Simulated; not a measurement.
## BC₃₅ (charge −1): field-gradient calculation (part 2 of 2)

The same run, continued: BC₃₅ (defect cell, 36 atoms in the cell, total charge −1); DFT, PBE, plane waves, PAW, no spin polarisation; cutoff 420 eV, 3×3×3 k-mesh, fixed occupations. The structure derives from an entry of the Crystallography Open Database. Some settings of this run were made unusual or wrong on purpose.

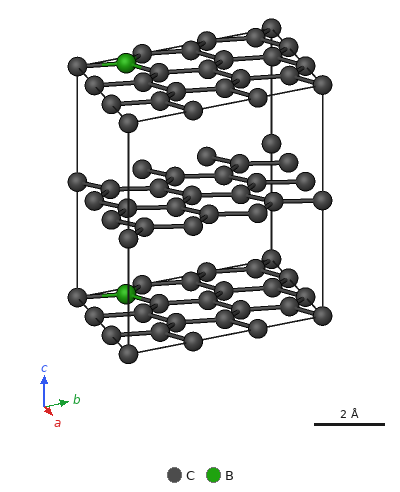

*The structure (ball-and-stick view of the cell of the calculation, seen slightly off an axis).*

**The program's output, continued**
```
--- PAW observables at the nuclei: V_zz in 10²¹ V/m², potentials from the cell's mean, atoms counted from 1 ---
  atom   1  C  V_zz =    -3.858355   η = 0.8883   by run symmetry: allowed
            electrostatic potential = -414.107328 V   contact ρ = 867.675158 e/Å³
  atom   2  C  V_zz =    -3.858355   η = 0.8883   by run symmetry: allowed
            electrostatic potential = -414.107328 V   contact ρ = 867.675158 e/Å³
  atom   3  C  V_zz =    +2.497397   η = 0.1181   by run symmetry: allowed
            electrostatic potential = -412.732490 V   contact ρ = 867.169731 e/Å³
  atom   4  C  V_zz =    +2.001903   η = 0.0427   by run symmetry: allowed
            electrostatic potential = -412.817473 V   contact ρ = 867.042661 e/Å³
  atom   5  C  V_zz =    -3.858355   η = 0.8883   by run symmetry: allowed
            electrostatic potential = -414.107328 V   contact ρ = 867.675158 e/Å³
  atom   6  C  V_zz =    +2.001903   η = 0.0427   by run symmetry: allowed
            electrostatic potential = -412.817473 V   contact ρ = 867.042661 e/Å³
  atom   7  C  V_zz =    +2.001903   η = 0.0427   by run symmetry: allowed
            electrostatic potential = -412.817473 V   contact ρ = 867.042661 e/Å³
  atom   8  C  V_zz =    +2.497397   η = 0.1181   by run symmetry: allowed
            electrostatic potential = -412.732490 V   contact ρ = 867.169731 e/Å³
  atom   9  C  V_zz =    +2.497397   η = 0.1181   by run symmetry: allowed
            electrostatic potential = -412.732490 V   contact ρ = 867.169731 e/Å³
  atom  10  C  V_zz =    +2.184811   η = 0.0041   by run symmetry: allowed
            electrostatic potential = -412.407629 V   contact ρ = 867.057012 e/Å³
  atom  11  C  V_zz =    +2.184811   η = 0.0041   by run symmetry: allowed
            electrostatic potential = -412.407629 V   contact ρ = 867.057012 e/Å³
  atom  12  C  V_zz =    +2.158351   η = 0.0017   by run symmetry: allowed
            electrostatic potential = -412.396974 V   contact ρ = 867.044245 e/Å³
  atom  13  C  V_zz =    +2.173689   η = 0.0058   by run symmetry: allowed
            electrostatic potential = -412.397008 V   contact ρ = 867.048914 e/Å³
  atom  14  C  V_zz =    +2.184811   η = 0.0041   by run symmetry: allowed
            electrostatic potential = -412.407629 V   contact ρ = 867.057012 e/Å³
  atom  15  C  V_zz =    +2.173689   η = 0.0058   by run symmetry: allowed
            electrostatic potential = -412.397008 V   contact ρ = 867.048914 e/Å³
  atom  16  C  V_zz =    +2.173689   η = 0.0058   by run symmetry: allowed
            electrostatic potential = -412.397008 V   contact ρ = 867.048914 e/Å³
  atom  17  C  V_zz =    +2.158351   η = 0.0017   by run symmetry: allowed
            electrostatic potential = -412.396974 V   contact ρ = 867.044245 e/Å³
  atom  18  C  V_zz =    +2.158351   η = 0.0017   by run symmetry: allowed
            electrostatic potential = -412.396974 V   contact ρ = 867.044245 e/Å³
  atom  19  B  V_zz =    +3.277391   η = 0.0000   by run symmetry: allowed   C_q = +3.2166 MHz
            electrostatic potential = -326.411502 V   contact ρ = 487.710047 e/Å³
  atom  20  C  V_zz =    +2.673464   η = 0.2506   by run symmetry: allowed
            electrostatic potential = -412.835597 V   contact ρ = 867.215352 e/Å³
  atom  21  C  V_zz =    +2.673464   η = 0.2506   by run symmetry: allowed
            electrostatic potential = -412.835597 V   contact ρ = 867.215352 e/Å³
  atom  22  C  V_zz =    +2.673464   η = 0.2506   by run symmetry: allowed
            electrostatic potential = -412.835597 V   contact ρ = 867.215352 e/Å³
  atom  23  C  V_zz =    +2.673464   η = 0.2506   by run symmetry: allowed
            electrostatic potential = -412.835597 V   contact ρ = 867.215352 e/Å³
  atom  24  C  V_zz =    +2.495905   η = 0.0000   by run symmetry: allowed
            electrostatic potential = -412.643555 V   contact ρ = 867.133701 e/Å³
  atom  25  C  V_zz =    +2.673464   η = 0.2506   by run symmetry: allowed
            electrostatic potential = -412.835597 V   contact ρ = 867.215352 e/Å³
  atom  26  C  V_zz =    +2.169052   η = 0.0000   by run symmetry: allowed
            electrostatic potential = -412.652582 V   contact ρ = 867.057200 e/Å³
  atom  27  C  V_zz =    +2.673464   η = 0.2506   by run symmetry: allowed
            electrostatic potential = -412.835597 V   contact ρ = 867.215352 e/Å³
  atom  28  C  V_zz =    +1.882531   η = 0.0059   by run symmetry: allowed
            electrostatic potential = -412.468117 V   contact ρ = 866.969821 e/Å³
  atom  29  C  V_zz =    +1.882531   η = 0.0059   by run symmetry: allowed
            electrostatic potential = -412.468117 V   contact ρ = 866.969821 e/Å³
  atom  30  C  V_zz =    +1.852789   η = 0.0016   by run symmetry: allowed
            electrostatic potential = -412.458504 V   contact ρ = 866.958397 e/Å³
  atom  31  C  V_zz =    +1.852789   η = 0.0016   by run symmetry: allowed
            electrostatic potential = -412.458504 V   contact ρ = 866.958397 e/Å³
  atom  32  C  V_zz =    +1.864905   η = 0.0082   by run symmetry: allowed
            electrostatic potential = -412.460405 V   contact ρ = 866.961742 e/Å³
  atom  33  C  V_zz =    +1.852789   η = 0.0016   by run symmetry: allowed
            electrostatic potential = -412.458504 V   contact ρ = 866.958397 e/Å³
  atom  34  C  V_zz =    +1.882531   η = 0.0059   by run symmetry: allowed
            electrostatic potential = -412.468117 V   contact ρ = 866.969821 e/Å³
  atom  35  C  V_zz =    +1.864905   η = 0.0082   by run symmetry: allowed
            electrostatic potential = -412.460405 V   contact ρ = 866.961742 e/Å³
  atom  36  C  V_zz =    +1.864905   η = 0.0082   by run symmetry: allowed
            electrostatic potential = -412.460405 V   contact ρ = 866.961742 e/Å³
--- Band table (eV; the first three rows and the last of 7) ---
  k-point 0: bands = ["-12.8870", "-12.2783", "-10.3295", "-10.3186", "-10.3186", "-10.2935", "-10.2935", "-10.2751", "-9.9763", "-9.9034", "-9.9034", "-9.6380", "-9.6380", "-8.3628", "-5.9688", "-5.9688", "-5.9478", "-5.9478", "-5.5225", "-5.3547", "-5.3547", "-4.5544", "-3.8953", "-3.8919", "-3.3828", "-3.3828", "-2.9952", "-2.9920", "-2.9920", "-2.9905", "-2.9905", "-2.9878", "-2.5871", "-2.4989", "-2.4989", "-2.0471", "-2.0471", "-1.6596", "-0.6392", "0.2659", "0.8581", "0.8608", "0.8608", "0.8672", "0.8672", "0.8690", "1.2116", "1.2408", "1.2408", "1.3348", "1.3653", "1.3653", "1.4532", "1.4532", "1.4937", "1.6633", "2.2500", "2.2500", "2.9614", "3.0066", "3.0066", "3.1374", "3.1374", "3.6065", "3.6065", "3.7788", "4.6639", "4.6639", "6.1801", "6.1801", "6.5928", "6.5928", "6.8962", "7.5478", "7.5478", "7.6004", "10.8669", "11.1949", "11.2217", "11.2217", "11.2729", "11.2729", "11.3870", "12.0551", "12.0987", "12.0987", "12.2475", "12.2475", "13.4517", "13.9962", "13.9962", "13.9968", "14.0607", "14.0607", "14.1336", "14.2829", "14.3163", "14.3163", "14.3344", "14.3344", "14.3664", "14.7393", "14.7393", "14.7660", "14.9194", "14.9194", "14.9517", "14.9517"]
  k-point 1: bands = ["-12.8654", "-12.3062", "-10.2995", "-10.2940", "-10.2940", "-10.2791", "-10.2791", "-10.2716", "-10.0108", "-9.9325", "-9.9325", "-9.6569", "-9.6569", "-8.3716", "-5.9605", "-5.9605", "-5.9468", "-5.9468", "-5.5206", "-5.3658", "-5.3658", "-4.5512", "-3.8988", "-3.8977", "-3.3847", "-3.3847", "-2.9893", "-2.9888", "-2.9888", "-2.9868", "-2.9868", "-2.9867", "-2.5949", "-2.5054", "-2.5054", "-2.0511", "-2.0511", "-1.2727", "-0.6442", "-0.2524", "0.8589", "0.8615", "0.8615", "0.8671", "0.8671", "0.8693", "1.2100", "1.2392", "1.2392", "1.4926", "1.6873", "1.7139", "1.7139", "1.7863", "1.7863", "1.9109", "2.2497", "2.2497", "2.5098", "2.5581", "2.5581", "2.7042", "2.7042", "3.4187", "3.6065", "3.6065", "4.6638", "4.6638", "6.4386", "6.4386", "6.6159", "6.6159", "6.9205", "7.2243", "7.2243", "7.6073", "11.3507", "11.3670", "11.3670", "11.3952", "11.3952", "11.4449", "11.8309", "11.8784", "11.8784", "12.0519", "12.0519", "12.1056", "13.3016", "14.2357", "14.2378", "14.2378", "14.2493", "14.2493", "14.2613", "14.6076", "14.6076", "14.6214", "14.8397", "14.8397", "14.9215", "14.9215", "14.9592", "15.2278", "15.3015", "15.3015", "15.3363", "15.3788"]
  k-point 2: bands = ["-12.5964", "-12.0236", "-11.7221", "-11.1537", "-10.8719", "-10.8489", "-10.3473", "-9.9646", "-9.1937", "-9.1821", "-8.6636", "-8.4892", "-8.3621", "-7.6261", "-7.6189", "-7.5135", "-7.0983", "-6.4732", "-5.7290", "-5.1467", "-5.1464", "-4.9981", "-4.5972", "-4.3523", "-4.2749", "-4.2565", "-3.5821", "-2.9128", "-2.4969", "-2.4965", "-1.9734", "-1.8267", "-1.5193", "-1.5173", "-1.3072", "-0.8312", "-0.4513", "-0.3693", "-0.3685", "-0.2602", "-0.0562", "0.1815", "0.3014", "0.3091", "0.5107", "0.5115", "0.5706", "0.7523", "0.8462", "0.8896", "0.8949", "1.2678", "1.6111", "1.7176", "1.8825", "2.4815", "2.4892", "2.5475", "2.6632", "2.6868", "2.8429", "3.0354", "3.4711", "3.6377", "4.1477", "4.1877", "4.2446", "4.4405", "4.4774", "4.8421", "5.5737", "5.9256", "8.1959", "8.2493", "8.6312", "8.8720", "9.0942", "9.5874", "9.6849", "9.8507", "10.5970", "10.9738", "11.2202", "12.2638", "12.5734", "12.6149", "13.0579", "13.2772", "13.6691", "13.8356", "13.9319", "14.4715", "14.5727", "14.7550", "14.9891", "15.2144", "15.2177", "15.3210", "15.4320", "15.5158", "15.5256", "15.6583", "15.6597", "15.8284", "15.8939", "16.0184", "16.1161", "16.2369"]
  k-point 6: bands = ["-12.0047", "-12.0037", "-11.9822", "-11.6325", "-11.6166", "-10.9397", "-9.4541", "-9.4512", "-9.4511", "-9.0223", "-8.8842", "-8.4872", "-7.4488", "-7.4426", "-7.4412", "-7.0442", "-6.8775", "-6.4662", "-6.4001", "-6.3985", "-6.3965", "-5.7688", "-5.7486", "-4.8707", "-3.0390", "-3.0334", "-3.0330", "-2.6369", "-2.2756", "-1.7566", "-1.4977", "-1.4974", "-1.4902", "-1.0558", "-0.8158", "-0.6978", "-0.6684", "-0.6659", "-0.6658", "-0.2789", "-0.2760", "-0.1423", "-0.0827", "0.0967", "0.2014", "0.6521", "0.6585", "0.9256", "0.9358", "0.9362", "1.0395", "1.5440", "1.8469", "1.8903", "1.8913", "1.8952", "1.9358", "2.3207", "2.7001", "2.7452", "2.7939", "3.1210", "3.5035", "3.5141", "3.6161", "3.7722", "4.4422", "4.4685", "4.4700", "4.8893", "5.0168", "5.5255", "8.1738", "8.1793", "8.1956", "8.5756", "8.6973", "8.9922", "10.4745", "10.4938", "10.5005", "10.8648", "11.0646", "11.6145", "13.0484", "13.0543", "13.2413", "15.1432", "15.1485", "15.1555", "15.1613", "15.1692", "15.2435", "15.5353", "15.5449", "15.6046", "15.6086", "15.6771", "15.7460", "15.7787", "15.7859", "15.9381", "15.9852", "16.0100", "16.0335", "16.0372", "16.0421", "16.3232"]
--- Löwdin populations: 36 sites ---
  site symbol       q [e]
     0      C      4.0924
     1      C      4.0924
     2      C      3.9866
     3      C      4.0043
     4      C      4.0924
     5      C      4.0043
     6      C      4.0043
     7      C      3.9866
     8      C      3.9866
     9      C      3.9756
    10      C      3.9756
    11      C      3.9822
    12      C      3.9807
    13      C      3.9756
    14      C      3.9807
    15      C      3.9807
    16      C      3.9822
    17      C      3.9822
    18      B      3.0032
    19      C      3.9722
    20      C      3.9722
    21      C      3.9722
    22      C      3.9722
    23      C      3.9812
    24      C      3.9722
    25      C      3.9928
    26      C      3.9722
    27      C      3.9873
    28      C      3.9873
    29      C      3.9931
    30      C      3.9931
    31      C      3.9918
    32      C      3.9931
    33      C      3.9873
    34      C      3.9918
    35      C      3.9918
  spilling = 0.008386 (of n_electrons = 144.000000)
```

Run times: of two timed runs behind this (inputs of 36 atoms), the shorter took 47 s of wall time and the longer 51 s, on one thread of Arm Neoverse V1. Launch command: `dft run input.yaml --threads 1 --pin off --max-ram 3072MiB --backend cpu --events-out ev --progress --plain --runs-dir out`. The hosts were shared, and the program was a development build.
